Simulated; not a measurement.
# Si2Mo (I4/mmm): equation of state

Aim: energy against volume of Si2Mo in PBE, for its equilibrium volume and stiffness.

Program: an electronic-structure code. These are calculated values, not measurements. Logs are shortened: lines on timing, memory, paths and dates and some standing lists are left out, and cuts for length are marked.

### 1 Starting point

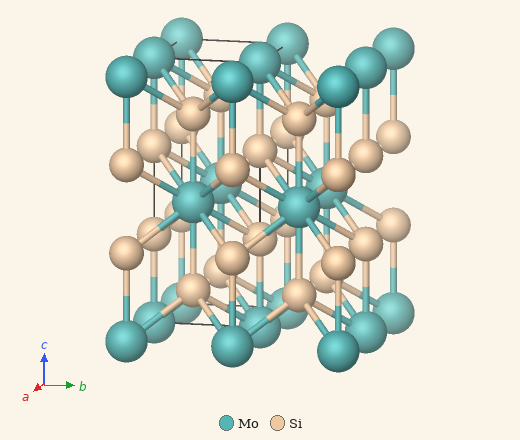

The structure, seen slightly off an axis (molybdenum teal, silicon light orange).

### 2 Single point, PBE, 12.61 Å³/atom (volume scaled by 0.94)

input.yaml reads:

```yaml
crystal:
  lattice:
    - [-1.5673377739, 1.5673377739, 3.8502632003]
    - [1.5673377739, -1.5673377739, 3.8502632003]
    - [1.5673377739, 1.5673377739, -3.8502632003]
  atoms:
    - { symbol: Mo, position: [0.0, 0.0, 0.0] }
    - { symbol: Si, position: [0.667, 0.667, 0.0] }
    - { symbol: Si, position: [0.333, 0.333, 0.0] }
hamiltonian:
  xc: pbe
  pseudopotentials: { kind: paw }
kpoints:
  mp_grid: { grid: [12, 12, 12] }
scf:
  occupations: { method: fermi_dirac, width: 0.05 }
output:
  forces: true
  stress: true
  eigenvalues: true
  write_density: true
  write_potential: true
  elf: true
  volumetric_format: npy
```

Potentials or basis: built-in PAW.

On the command line:

```sh
$ dft run input.yaml --threads 2 --pin off --max-ram 5120MiB --backend cpu --events-out ev --progress --plain --runs-dir out
```

The log of the run:

```text
Warning: RAYON_NUM_THREADS=2 ignored (pool sized by the plan → 2); use --threads N
Engine: dft, x86_64-unknown-linux-gnu
Pseudopotentials: kind: paw
Pseudopotential: Mo, paw, valence charge 14, recommended cutoff 420 eV (normal), Mo.paw
Pseudopotential: Si, paw, valence charge 4, recommended cutoff 420 eV (normal), Si.paw
Functional definition: PBE
  parameter kappa = 0.804
  parameter beta = 0.06672455060314922
  exchange = pbe_x(kappa = kappa, mu = beta*pi^2/3)
  correlation = pbe_c(beta = beta)
Crystal: 3 atoms, lattice volume = 37.833 Å³
Basis set: ecut = 420 eV, 761 PW (Γ), exchange–correlation on 60×60×60 points (8 copies of the dense FFT grid, shifted against one another)
Bands: 15, of which v1, the nominal top of the filled ones, is band 11 counted from 1 (10 counted from 0)
Symmetry: 16 space group operations
Space group: I4/mmm (ITA 139), of the structure as read, at distance tolerance 3.4e-5 Å
k-points: 163 of 1728
Non-local potential: Mo, projectors of the file, l = 0: 3, l = 1: 2, l = 2: 2, l = 3: 1
Non-local potential: Si, projectors of the file, l = 0: 2, l = 1: 2, l = 2: 2
PAW form: soft (Blöchl's): semilocal exchange-correlation on the pseudo side does not see the compensation charge
PAW one-centre angular grid: Mo, 590 points (default); XC on 64 Gauss nodes
PAW one-centre angular grid: Si, 110 points (default); XC on 64 Gauss nodes
Initial density: superposition of atomic densities (neutral atoms: chi_scale 0, normalization atom), corrected by the library's trained network
Initial wavefunctions: pseudopotential atomic-orbital guess
Functional: x = pbe(κ = 0.804, μ = 0.2195149727645171), c = pbe(β = 0.06672455060314922)
SCF iter   1: F=—  HF=-6228.976243 eV  |F-HF|=—  |Δ(HF+E_count)|=         —  Δρ=5.09e-3  dr2=9.83e-3  ethr=1.77e-3  ⟨swp⟩=5.4  Hψ=14093  notcnv=0
preconditioner: auto → none  [insulator: Δε(μ)=0.129 eV  Ē_g=8.143 eV  σ=0.050 eV  W_gap=0.57  n_scr=10 (ndim 8)  ℏωp=22.6 eV  f_vac=0.000  D(μ)=0.23/eV (n_scr^D=0)  ε∞_Penn≈8.7]
SCF iter   2: F=—  HF=-6228.973644 eV  |F-HF|=—  |Δ(HF+E_count)|=   2.60e-3  Δρ=1.96e-3  dr2=5.00e-4  ethr=4.47e-5  ⟨swp⟩=2.2  Hψ=5205  notcnv=0
SCF iter   3: F=—  HF=-6228.973697 eV  |F-HF|=—  |Δ(HF+E_count)|=   5.36e-5  Δρ=7.87e-4  dr2=6.58e-5  ethr=2.27e-6  ⟨swp⟩=1.3  Hψ=2713  notcnv=0
SCF iter   4: F=—  HF=-6228.973734 eV  |F-HF|=—  |Δ(HF+E_count)|=   3.71e-5  Δρ=9.49e-5  dr2=8.42e-7  ethr=2.99e-7  ⟨swp⟩=1.9  Hψ=3565  notcnv=0
iter 5 did not close the SCF: its close was put off for the readings that it lacked (scf_convergence_deferred on its scf_iter line)
SCF iter   5: F=-6228.973735 eV  HF=-6228.973735 eV  |F-HF|=1.80e-9  |Δ(HF+E_count)|=   6.30e-7  Δρ=6.14e-6  dr2=7.68e-9  ethr=3.83e-9  ⟨swp⟩=2.0  Hψ=4178  notcnv=0
SCF iter   6: F=-6228.973735 eV  HF=-6228.973735 eV  |F-HF|=2.73e-11  |Δ(HF+E_count)|=   1.57e-9  Δρ=1.55e-6  dr2=3.60e-10  ethr=3.49e-11  ⟨swp⟩=4.8  Hψ=12701  notcnv=0
SCF 1 converged in 6 iterations: F = -6228.973735 eV  dr2 = 3.60e-10
SCF converged after 6 iterations
Free energy (F): -6228.973735 eV
Harris-Foulkes:  -6228.973735 eV  (|F-HF|=2.73e-11)
Internal energy: -6228.971642 eV  (E = F + TS)
E sigma→0 (E₀):  -6228.972689 eV
Entropy (-TS):   -0.002092 eV (-0.697 meV/atom)
Fermi energy:    17.174958 eV
--- Per-component energies (eV) ---
  E_band       = -23.178093
  E_kinetic    = 537.419161
  E_local      = -1104.941795  (includes V_loc(G=0)·N_el)
  E_nonlocal   = 193.747642
  E_hartree    = 416.016604
  E_xc         = -300.767100
  E_vxc        = -331.867227  (∫ρ·V_xc dr)
  E_paw        = -4227.340516  (= ΣΔE_a)
  E_vpaw       = -149.569687  (= ΣTr[D̂ρ^β])
  E_aug_tail   = 0.000049  (compensation charges beyond the density's cutoff)
  E_ewald      = -1743.105689
  E_smearing   = -0.002092  (= −TS)
  E_closure    = 0.000000  (closes the sum)
  Σ components = -6228.973735   (vs F -6228.973735, Δ=0.00e0)
--- Forces (eV/Å), atoms counted from 1 ---
  atom   1  Mo    -0.00000000     0.00000000     0.00000000
  atom   2  Si     0.00000000     0.00000000    -0.17665668
  atom   3  Si     0.00000000    -0.00000000     0.17665668
  max |Σ_I F_I| component: 2.08e-17 eV/Å
--- Stress (GPa, compression-positive) ---
       17.397278       0.000000       0.000000
        0.000000      17.397278       0.000000
       -0.000000       0.000000      18.233315
  P = ⅓ Tr σ = 17.6760 GPa (176.760 kbar)
--- Band table (eV; the first three rows and the last of 163) ---
  k-point 0: bands = ["-43.4863", "-17.6965", "-17.5589", "-17.5589", "3.2235", "10.4345", "13.7957", "13.8507", "14.3357", "14.3357", "17.6106", "20.0526", "20.6574", "20.9984", "20.9984"]
  k-point 1: bands = ["-43.4830", "-17.6921", "-17.5806", "-17.5773", "3.4502", "10.6391", "13.0127", "13.7586", "13.9297", "15.1654", "16.7938", "20.0723", "20.5696", "20.7910", "21.1056"]
  k-point 2: bands = ["-43.4741", "-17.6803", "-17.6373", "-17.6272", "4.1061", "11.1383", "12.2641", "12.6224", "14.1758", "15.2460", "15.7336", "19.7845", "20.8010", "21.0177", "21.2792"]
  k-point 162: bands = ["-43.4855", "-17.7303", "-17.5611", "-17.5611", "5.1746", "6.8158", "13.3178", "14.7038", "16.5304", "16.5304", "16.6572", "16.6572", "17.7645", "22.0589", "23.0931"]
```

Wall time 2 s (2 threads of Intel Xeon 6975P-C (Granite Rapids), shared host); peak memory 0.41 GiB.

What came out:

| Item | Value |
| --- | --- |
| Free energy | -6228.9737 eV |
| Pressure | 17.7 GPa |
| Largest force | 0.177 eV/Å |
| Band gap on the k mesh | none (metal or under the smearing width) |

### 3 Single point, PBE, 12.88 Å³/atom (volume scaled by 0.96)

Changes to input.yaml since step 2:

```diff
@@ -2,5 +2,5 @@
   lattice:
-    - [-1.5673377739, 1.5673377739, 3.8502632003]
-    - [1.5673377739, -1.5673377739, 3.8502632003]
-    - [1.5673377739, 1.5673377739, -3.8502632003]
+    - [-1.5783757276, 1.5783757276, 3.8773786233]
+    - [1.5783757276, -1.5783757276, 3.8773786233]
+    - [1.5783757276, 1.5783757276, -3.8773786233]
   atoms:
```

Potentials or basis: built-in PAW.

On the command line:

```sh
$ dft run input.yaml --threads 2 --pin off --max-ram 5120MiB --backend cpu --events-out ev --progress --plain --runs-dir out
```

Run time: 2 s. Hardware: 2 threads of Intel Xeon 6975P-C (Granite Rapids), shared host; peak memory 0.42 GiB.

The run converged. Its results:

| Property | Result |
| --- | --- |
| Free energy | -6229.0480 eV |
| Pressure | 12.0 GPa |
| Largest force | 0.213 eV/Å |
| Band gap on the k mesh | none (metal or under the smearing width) |

### 4 Single point, PBE, 13.15 Å³/atom (volume scaled by 0.98)

input.yaml reads:

```yaml
crystal:
  lattice:
    - [-1.5892614214, 1.5892614214, 3.9041200105]
    - [1.5892614214, -1.5892614214, 3.9041200105]
    - [1.5892614214, 1.5892614214, -3.9041200105]
  atoms:
    - { symbol: Mo, position: [0.0, 0.0, 0.0] }
    - { symbol: Si, position: [0.667, 0.667, 0.0] }
    - { symbol: Si, position: [0.333, 0.333, 0.0] }
hamiltonian:
  xc: pbe
  pseudopotentials: { kind: paw }
kpoints:
  mp_grid: { grid: [12, 12, 12] }
scf:
  occupations: { method: fermi_dirac, width: 0.05 }
output:
  forces: true
  stress: true
  eigenvalues: true
```

On the command line:

```sh
$ dft run input.yaml --threads 2 --pin off --max-ram 5120MiB --backend cpu --events-out ev --progress --plain --runs-dir out
```

Run time: 1.4 s. Hardware: 2 threads of Intel Xeon 6975P-C (Granite Rapids), shared host; peak memory 0.4 GiB.

The run converged. Its results:

| Quantity | Value |
| --- | --- |
| Free energy | -6229.0950 eV |
| Pressure | 6.8 GPa |
| Largest force | 0.247 eV/Å |
| Band gap on the k mesh | none (metal or under the smearing width) |

### 5 Single point, PBE, 13.42 Å³/atom

Changes to input.yaml since step 4:

```diff
@@ -2,5 +2,5 @@
   lattice:
-    - [-1.5892614214, 1.5892614214, 3.9041200105]
-    - [1.5892614214, -1.5892614214, 3.9041200105]
-    - [1.5892614214, 1.5892614214, -3.9041200105]
+    - [-1.6, 1.6, 3.9305]
+    - [1.6, -1.6, 3.9305]
+    - [1.6, 1.6, -3.9305]
   atoms:
```

On the command line:

```sh
$ dft run input.yaml --threads 2 --pin off --max-ram 5120MiB --backend cpu --events-out ev --progress --plain --runs-dir out
```

Wall time 1.4 s (2 threads of Intel Xeon 6975P-C (Granite Rapids), shared host); peak memory 0.4 GiB.

Results (log left out):

* Free energy: -6229.1176 eV
* Pressure: 2.2 GPa
* Largest force: 0.279 eV/Å
* Band gap on the k mesh: none (metal or under the smearing width)

### 6 Single point, PBE, 13.68 Å³/atom (volume scaled by 1.02)

Changes to input.yaml since step 5:

```diff
@@ -2,5 +2,5 @@
   lattice:
-    - [-1.6, 1.6, 3.9305]
-    - [1.6, -1.6, 3.9305]
-    - [1.6, 1.6, -3.9305]
+    - [-1.6105963353, 1.6105963353, 3.9565305599]
+    - [1.6105963353, -1.6105963353, 3.9565305599]
+    - [1.6105963353, 1.6105963353, -3.9565305599]
   atoms:
```

Potentials or basis: built-in PAW.

On the command line:

```sh
$ dft run input.yaml --threads 2 --pin off --max-ram 5120MiB --backend cpu --events-out ev --progress --plain --runs-dir out
```

It took 1.5 s on 2 threads of Intel Xeon 6975P-C (Granite Rapids), shared host; peak memory 0.4 GiB.

Results (log left out):

- Free energy: -6229.1183 eV
- Pressure: -1.9 GPa
- Largest force: 0.309 eV/Å
- Band gap on the k mesh: none (metal or under the smearing width)

### 7 Single point, PBE, 13.95 Å³/atom (volume scaled by 1.04)

Changes to input.yaml since step 6:

```diff
@@ -2,5 +2,5 @@
   lattice:
-    - [-1.6105963353, 1.6105963353, 3.9565305599]
-    - [1.6105963353, -1.6105963353, 3.9565305599]
-    - [1.6105963353, 1.6105963353, -3.9565305599]
+    - [-1.6210550461, 1.6210550461, 3.9822230367]
+    - [1.6210550461, -1.6210550461, 3.9822230367]
+    - [1.6210550461, 1.6210550461, -3.9822230367]
   atoms:
```

On the command line:

```sh
$ dft run input.yaml --threads 2 --pin off --max-ram 5120MiB --backend cpu --events-out ev --progress --plain --runs-dir out
```

Wall time 1.5 s (2 threads of Intel Xeon 6975P-C (Granite Rapids), shared host); peak memory 0.4 GiB.

The run converged. Its results:

| Item | Value |
| --- | --- |
| Free energy | -6229.0992 eV |
| Pressure | -5.6 GPa |
| Largest force | 0.338 eV/Å |
| Band gap on the k mesh | none (metal or under the smearing width) |

### 8 Single point, PBE, 14.22 Å³/atom (volume scaled by 1.06)

Changes to input.yaml since step 7:

```diff
@@ -2,5 +2,5 @@
   lattice:
-    - [-1.6210550461, 1.6210550461, 3.9822230367]
-    - [1.6210550461, -1.6210550461, 3.9822230367]
-    - [1.6210550461, 1.6210550461, -3.9822230367]
+    - [-1.6313805159, 1.6313805159, 4.0075881985]
+    - [1.6313805159, -1.6313805159, 4.0075881985]
+    - [1.6313805159, 1.6313805159, -4.0075881985]
   atoms:
```

On the command line:

```sh
$ dft run input.yaml --threads 2 --pin off --max-ram 5120MiB --backend cpu --events-out ev --progress --plain --runs-dir out
```

It took 1.5 s on 2 threads of Intel Xeon 6975P-C (Granite Rapids), shared host; peak memory 0.41 GiB.

It converged, with:

- Free energy: -6229.0626 eV
- Pressure: -8.9 GPa
- Largest force: 0.364 eV/Å
- Band gap on the k mesh: none (metal or under the smearing width)

### 9 Equation of state, PBE

Potentials or basis: built-in PAW.

This step only gathers the single runs of the series.

What came out:

- Equilibrium volume: 13.56 Å³/atom
- Bulk modulus at fixed shape and positions: 208 GPa
- Pressure derivative of the bulk modulus: 4.4

Energy against volume, from the lowest point:
```csv
volume (Å³/atom),energy (meV/atom)
12.611,48.17
12.879,23.43
13.148,7.76
13.416,0.23
13.684,0.00
13.953,6.34
14.221,18.56
```

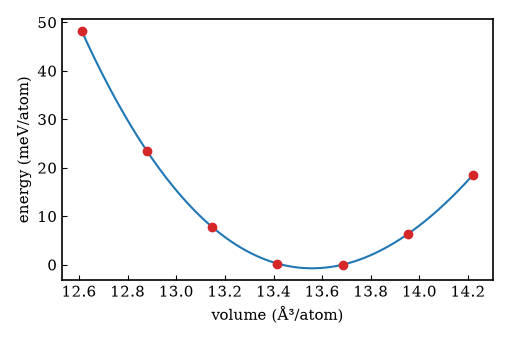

Energy against volume with the fitted curve.

Caveat: the cell was scaled at fixed shape and fractional positions, which overstates the stiffness of a crystal with free parameters, most of all of layers and chains.
